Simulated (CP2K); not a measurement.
## A series of single points on BeSe

System: BeSe (F-43m, 2 atoms in the cell).
Method: Kohn-Sham DFT of a periodic cell, LDA, GTH-PADE with UZH-TZVP basis, no spin polarisation (CP2K 2026.2).

The 6 runs differ only in the geometry, by an even scaling of the cell at fixed fractional positions. The structure derives from an entry of the Crystallography Open Database.

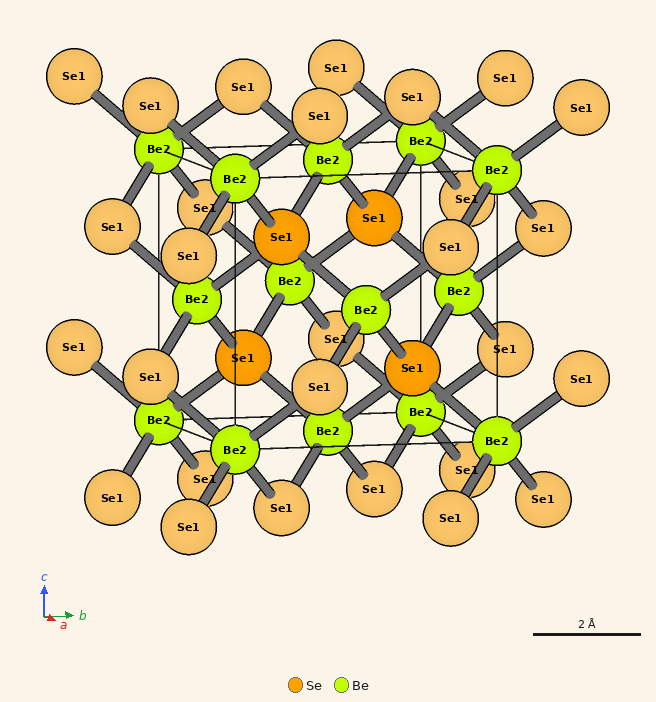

Figure 1. The structure of run 4 (ball-and-stick view of the cell 4 times as large as that of the calculation, set on its symmetry axes, seen slightly off an axis; neighbours outside the cell are drawn fainter; atoms are numbered from 1 in the order of the input).

### Input of run 4
```
&GLOBAL
  PROJECT bese_eos
  RUN_TYPE ENERGY_FORCE
  PRINT_LEVEL LOW
&END GLOBAL
&FORCE_EVAL
  METHOD QS
  STRESS_TENSOR ANALYTICAL
  &DFT
    BASIS_SET_FILE_NAME BASIS_MOLOPT_UZH
    POTENTIAL_FILE_NAME GTH_POTENTIALS
    WFN_RESTART_FILE_NAME previous-RESTART.kp
    &MGRID
      CUTOFF 850
      REL_CUTOFF 60
      NGRIDS 5
    &END MGRID
    &QS
      METHOD GPW
      EPS_DEFAULT 1.0E-9
    &END QS
    &KPOINTS
      SCHEME MONKHORST-PACK 9 9 9
      GAMMA_CENTERED T
      SYMMETRY T
      SYMMETRY_BACKEND SPGLIB
    &END KPOINTS
    &SCF
      SCF_GUESS RESTART
      EPS_SCF 1.0E-6
      MAX_SCF 100
      ADDED_MOS 10
      CHOLESKY OFF
      EPS_EIGVAL 1.0E-7
      &DIAGONALIZATION ON
        ALGORITHM STANDARD
      &END DIAGONALIZATION
      &MIXING ON
        METHOD BROYDEN_MIXING
        ALPHA 0.4
        BETA 1.5
        NBUFFER 8
      &END MIXING
      &SMEAR ON
        METHOD FERMI_DIRAC
        ELECTRONIC_TEMPERATURE [K] 300.557
      &END SMEAR
    &END SCF
    &XC
      &XC_FUNCTIONAL
        &LDA_X
        &END LDA_X
        &LDA_C_PW
        &END LDA_C_PW
      &END XC_FUNCTIONAL
    &END XC
    &PRINT
      &KPOINTS ON
      &END KPOINTS
      &MULLIKEN ON
      &END MULLIKEN
      &MO ON
        ENERGIES T
        OCCUPATION_NUMBERS T
        &EACH
          QS_SCF 0
        &END EACH
        ADD_LAST NUMERIC
      &END MO
    &END PRINT
  &END DFT
  &SUBSYS
    &CELL
      A 3.6087740022 0.0000000000 0.0000000000
      B 1.8043870011 3.1252899625 0.0000000000
      C 1.8043870011 1.0417633208 2.9465516342
      PERIODIC XYZ
    &END CELL
    &COORD
      SCALED
      Se  0.7500000000 0.7500000000 0.7500000000
      Be  0.0000000000 0.0000000000 0.0000000000
    &END COORD
    &KIND Se
      BASIS_SET TZVP-MOLOPT-PBE-GTH-q6
      POTENTIAL GTH-PADE-q6
    &END KIND
    &KIND Be
      BASIS_SET TZVP-MOLOPT-PBE-GTH-q4
      POTENTIAL GTH-PADE-q4
    &END KIND
    &PRINT
      &ATOMIC_COORDINATES ON
      &END ATOMIC_COORDINATES
      &CELL ON
      &END CELL
    &END PRINT
  &END SUBSYS
  &PRINT
    &FORCES ON
    &END FORCES
    &STRESS_TENSOR ON
    &END STRESS_TENSOR
  &END PRINT
&END FORCE_EVAL
```

Command:
```bash
OMP_NUM_THREADS=1 cp2k.psmp -i bese_eos.inp -o bese_eos.out
```

Lattice vectors (Å) and fractional positions of run 4:
```
   3.608774    0.000000    0.000000
   1.804387    3.125290    0.000000
   1.804387    1.041763    2.946552
Se  0.750000  0.750000  0.750000
Be  0.000000  0.000000  0.000000
```

Run 5 differs from it as follows:
```diff
-      A 3.6087740022 0.0000000000 0.0000000000
-      B 1.8043870011 3.1252899625 0.0000000000
-      C 1.8043870011 1.0417633208 2.9465516342
+      A 3.6322082562 0.0000000000 0.0000000000
+      B 1.8161041281 3.1455846218 0.0000000000
+      C 1.8161041281 1.0485282072 2.9656856225
```

### Results, with one run withheld

```csv
run,volume per atom (Å³),"free energy per atom, from the lowest run given (meV)",pressure (GPa),gap on the mesh (eV)
1,15.313,35.32,8.61,3.18
2,15.639,20.18,6.31,3.24
3,15.965,9.52,4.21,3.30
4,16.616,0.00,0.58,3.40
5,16.942,?,?,?
6,17.268,3.97,−2.43,3.49
```

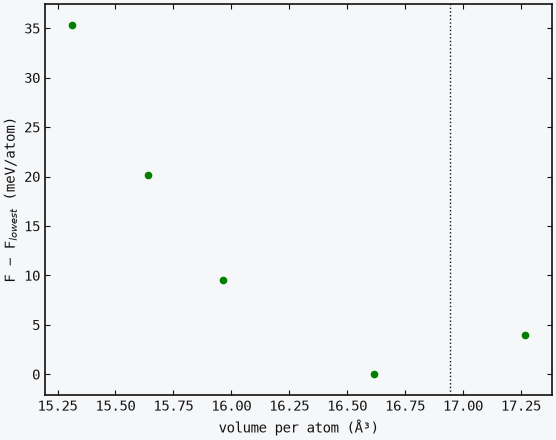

Figure 2. Free energy per atom of the runs given; the dotted line marks run 5.

What should run 5 give?

A cubic polynomial in V^(−2/3) (the Birch–Murnaghan form), fitted to the 5 runs given, misses them by under 0.01 meV per atom. With x = V^(−2/3) − 0.15661 Å⁻², it reads F = 5.5854 + 3085.4 x + 4.0959e+05 x² − 3.0881e+05 x³ (meV per atom). At run 5 it gives 0.45 meV per atom, and the run itself gives 0.47. The slope of the fit gives a pressure −dF/dV of −1.00 GPa there, and the run prints −0.99 GPa. The fit has its minimum at 16.733 Å³ per atom, where V d²F/dV² gives 82.1 GPa: the bulk modulus at this level, since symmetry fixes the shape and the positions. The gap on the mesh goes, without turning, from 3.18 eV in run 1 to 3.49 eV in run 6; run 5 has 3.45 eV. These are gaps of this functional on this mesh, which can miss the band edges; they aren't the measured gap.

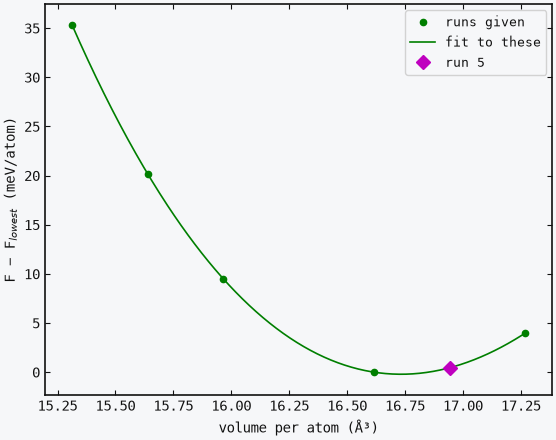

Figure 3. The fit and the withheld run.

### Some lines of the output (run 5)
```
[...]
 MO| Band gap:            0.196978 a.u.          5.360035 eV
 MO| Band gap:            0.228487 a.u.          6.217456 eV
 MO| Band gap:            0.239063 a.u.          6.505233 eV
 MO| Band gap:            0.230844 a.u.          6.281582 eV
 MO| Band gap:            0.225073 a.u.          6.124546 eV
 MO| Band gap:            0.236572 a.u.          6.437451 eV
 MO| Band gap:            0.240735 a.u.          6.550726 eV
 MO| Band gap:            0.244009 a.u.          6.639831 eV
 MO| Band gap:            0.225411 a.u.          6.133751 eV
 MO| Band gap:            0.217273 a.u.          5.912291 eV
 MO| Band gap:            0.249494 a.u.          6.789068 eV
 MO| Band gap:            0.246056 a.u.          6.695536 eV
 MO| Band gap:            0.270637 a.u.          7.364405 eV
 MO| Band gap:            0.287933 a.u.          7.835059 eV
```

Run times: 6 timed runs behind this (LDA single point; inputs of 2 atoms) needed 11 to 12 s of wall time each (median 12 s), on one thread of Arm Neoverse V1. The hosts were shared with other jobs, which can slow a run.
